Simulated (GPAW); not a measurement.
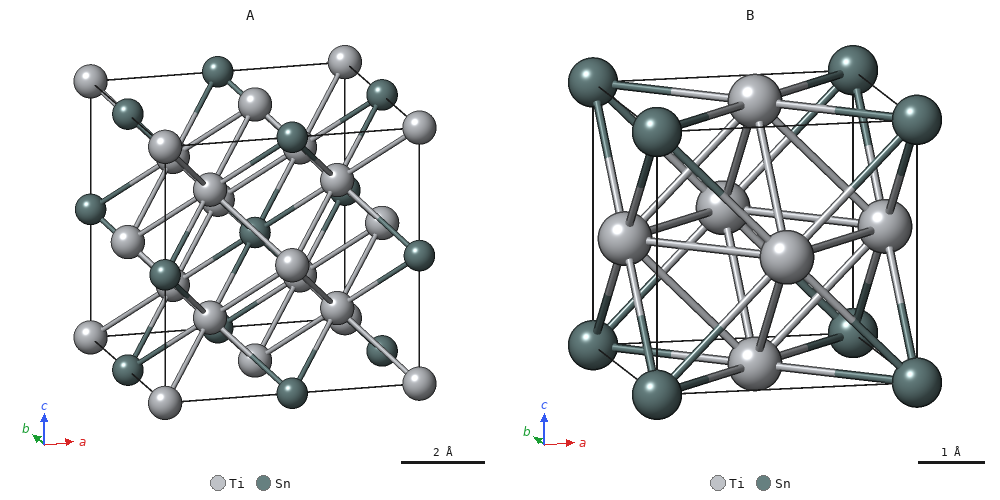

Two structures of Ti₃Sn, each relaxed (cell and atoms) at zero pressure; conventional cells in solid outline, small ones repeated, each panel with its own scale. Alike in all runs: GPAW 26.7.0; functional PBEsol; dispersion D3; potentials PAW data sets generated in the run's folder for this functional; cutoff 600 eV; occupations fermi-dirac, width 0.05 eV; no spin polarisation; no spin-orbit coupling.

**Name the structure in each panel.**

A: D0₃ (BiF₃ or Fe₃Al type), Fm-3m; B: Cu₃Au (L1₂) type, Pm-3m.

**Rank them by energy, lowest first.**

B, then A (+98 meV/atom), static energies at zero smearing.

**Collect the results in a table.**

| panel | space group | E − E(lowest) (meV/atom) | volume (Å³/atom) |
| --- | --- | --- | --- |
| B | Pm-3m | 0 | 16.8 |
| A | Fm-3m | 98 | 16.6 |

The starts are database entries or structure types tried for this composition, and the most stable form need not be among them.

Caveat: the grids may change between steps.

Timing: of two timed runs behind this (PBEsol+D3 cell relaxation; inputs of 4 atoms), the shorter took 1.7 min of wall time and the longer 2.5 min, on one thread of AMD EPYC 9R45 (Zen 5) or Arm Neoverse V1. The hosts were shared with other jobs.
